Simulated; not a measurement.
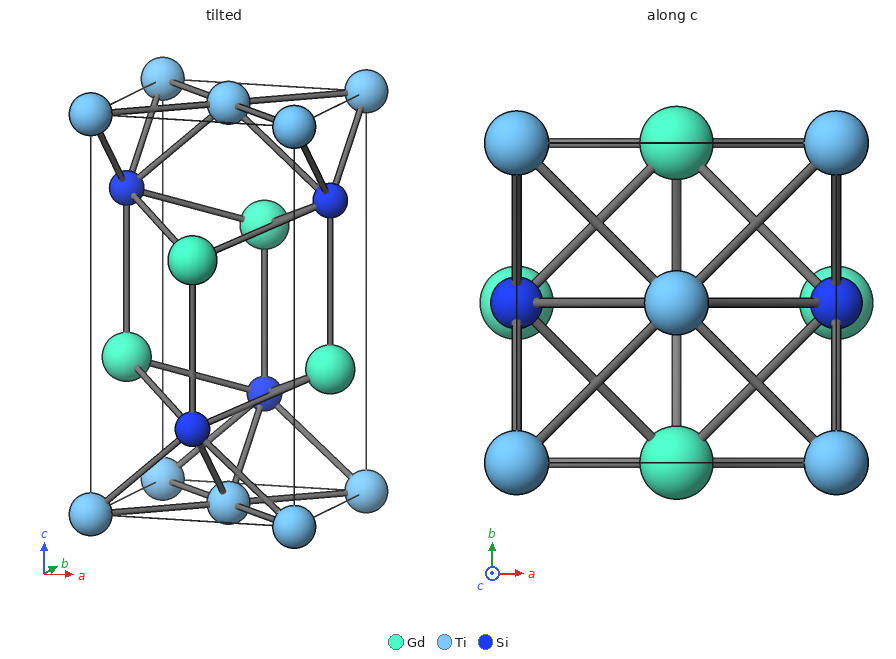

View slightly off an axis and along the c axis, drawn as a ball-and-stick model. The edges of the conventional unit cell are marked.

GdTiSi, PbFCl type, space group P4/nmm (No. 129), a = 4.061 Å, b = 4.061 Å, c = 7.641 Å, α = 90.00°, β = 90.00°, γ = 90.00°. It derives from a structure as deposited in the Crystallography Open Database. Earlier steps of the study may have refined or changed the cell and positions. It was run through an electronic-structure code as a DFT input.

This one geometry was computed with an electronic-structure code (DFT, plane waves, PAW) at four levels of theory: PBE+U with spin-orbit coupling (U_eff = 6.00 eV on Gd f), HSE06, PBE+U (U_eff = 5.00 eV on Gd f) and PBE+U (U_eff = 3.00 eV on Gd f).

### How does the band gap change with the level of theory?

All levels give a metal.

### Collect the results in a table.

| level | cutoff (eV) | k-mesh of the run's cell | gap (eV) | pressure (GPa) | absolute moment (μB/atom) |
| --- | --- | --- | --- | --- | --- |
| PBE+U with spin-orbit coupling (U_eff = 6.00 eV on Gd f) | 420 | 6×6×4 | metal | -0.1 | 2.68 |
| HSE06 | 420 | 6×6×4 | metal | 0.2 | 2.94 |
| PBE+U (U_eff = 5.00 eV on Gd f) | 420 | 6×6×4 | metal | -0.1 | 2.70 |
| PBE+U (U_eff = 3.00 eV on Gd f) | 420 | 6×6×4 | metal | -0.2 | 2.70 |

Gaps are taken on the k-mesh, the band path or extra points of each run.

Wall-clock times with 6 atoms in the input: PBE+U single point (2 runs), 9.6 to 10 s each; PBE+U single point with spin-orbit coupling, 71 s; HSE06 single point, 7.8 min. They ran on 4 threads of Arm Neoverse V1. The times give a sense of scale, and aren't a controlled comparison. The hosts were shared with other jobs. The program was a development build.
